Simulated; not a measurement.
YbNi₅

```yaml
crystal:
  lattice:
    - [4.78549, 0.00000, 0.00000]
    - [-2.39275, 4.14436, 0.00000]
    - [0.00000, 0.00000, 3.91172]
  atoms:
    - { symbol: Ni, position: [0.50000, 0.00000, 0.50000] }
    - { symbol: Ni, position: [0.50000, 0.50000, 0.50000] }
    - { symbol: Ni, position: [0.00000, 0.50000, 0.50000] }
    - { symbol: Yb, position: [0.00000, 0.00000, 0.00000] }
    - { symbol: Ni, position: [0.33330, 0.66670, 0.00000] }
    - { symbol: Ni, position: [0.66660, 0.33330, 0.00000] }
```

Space group P6/mmm (the run itself found Amm2); computed without spin polarisation; no Hubbard U on the f states and no spin–orbit coupling.

Level of theory: DFT, PAW plane waves, r2SCAN.

> What will maps of the electron localisation function show?

Ni–Ni (2.39 Å): the ELF is about 0.25 at the midpoint: no localised pair shows between them.
Yb–Ni (2.76 Å): the ELF is about 0.10 at the midpoint; no shared electron pair shows on this line.
Yb–Ni (3.09 Å): the ELF is about 0.15 at the midpoint: no shared electron pair shows on this line.

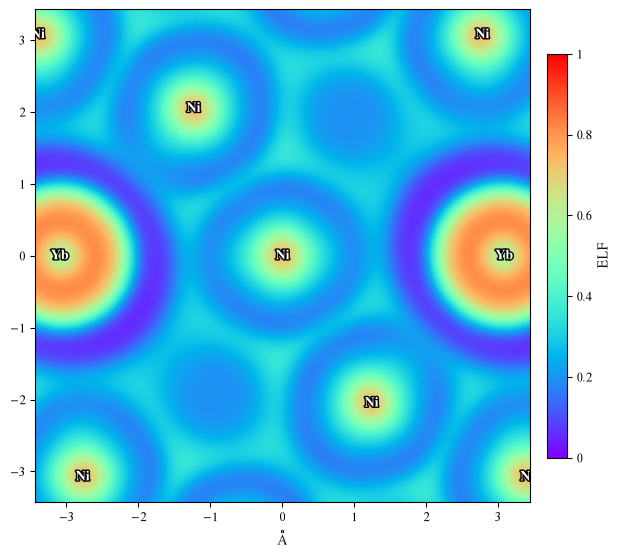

Computed electron localisation function on the (111) plane of the conventional cell. 

In a PAW calculation such maps are meaningful between the atoms, not at the nuclei.

Time and hardware: the run behind this (6 atoms in its input) took 3.5 min of wall time on one thread (processor not recorded). The program was a development build.
